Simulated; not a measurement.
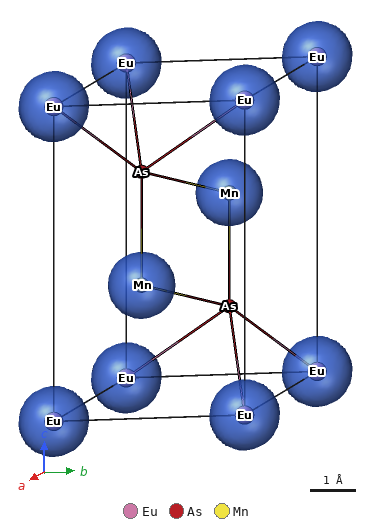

Figure 1: EuMn2As2. Isosurface of the spin density at +0.5 e/Å³ (blue), seen slightly off an axis. Sticks mark near contacts.

Space group P-3m1; computed pressure about −6 GPa in this cell; the SCF solution may not be the lowest one; no Hubbard U on the f states and no spin–orbit coupling; the program warned that another magnetic order may lie lower; spin-polarised.

These are results of Kohn-Sham DFT of a periodic cell, PBEsol, built-in PAW, not measurements.

Core electrons are frozen (PAW), and the valence fields are smoothed inside the atomic spheres.

Where is the spin, and how is it ordered?

The largest spin moments sit on Eu: +6.7 μB; Mn: +3.8 μB (×2) in one cell of 5 atoms: parallel moments (a ferromagnetic arrangement) in this solution. The cell of the calculation (5 atoms) carries 15.3 μB of net spin moment.

Timing: the PBEsol single point behind this (5 atoms in its input) took 19 s on 2 threads of Intel Xeon 6975P-C (Granite Rapids), with a peak memory of 0.76 GiB. The host was shared, so the time is rough. The program was a development build.
